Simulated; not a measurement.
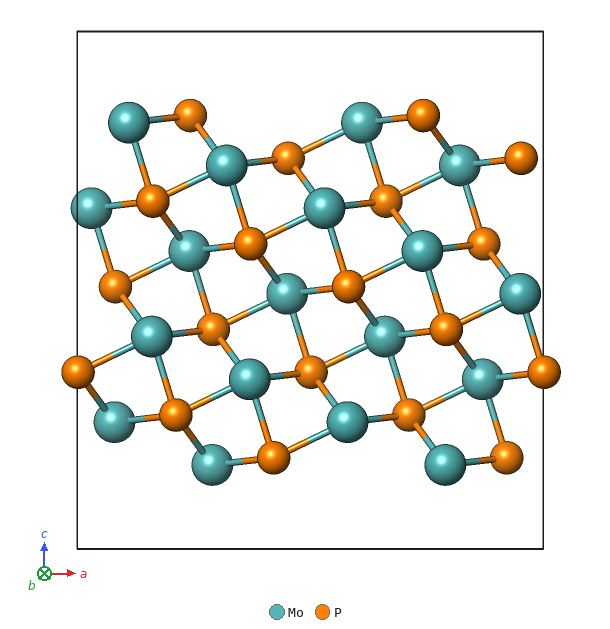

An orthographic ball-and-stick view of the structure, along the b axis. A block of 1×2×1 cells is shown, with one conventional unit cell in solid outline.

Size of the cell: a = 13.86 Å, b = 3.21 Å, c = 15.39 Å, α = 90.00°, β = 90.00°, γ = 90.00°.

The composition is MoP.

Q: Give the crystal system and centring.

A: Base-centred monoclinic.

Q: What extended units do the bonds make?

A: The contacts within bonding distance build MoP layers parallel to (001).

Q: How highly coordinated are the atoms?

A: The numbers of neighbours within bonding distance are Mo 4 to 6 (mean 5.4) and P 4 to 6 (mean 5.4). Some metal-metal contacts may not be counted.

Starting structure: a structure based on an entry of the Crystallography Open Database, from which, or from its relaxed cell, a slab was cut. Earlier steps of the study, as a rule a relaxation of our own, may have changed the cell and positions, so they can lie some per cent off the listed ones. A calculation with the program used it as input.

At this level of theory the run's own cell isn't at rest (forces up to 2.4 eV/Å), so its distances can differ from those at equilibrium, the more so the softer the solid.

Cost: the PBEsol single point behind this (18 atoms in its input) took 21 s of wall time on 2 threads of AMD EPYC 9R45 (Zen 5), with a peak memory of 1.1 GiB. The command was `dft run input.yaml --threads 2 --pin off --max-ram 5120MiB --backend cpu --events-out ev --progress --plain --runs-dir out`. The host was shared, so the time is rough. The program was a development build.
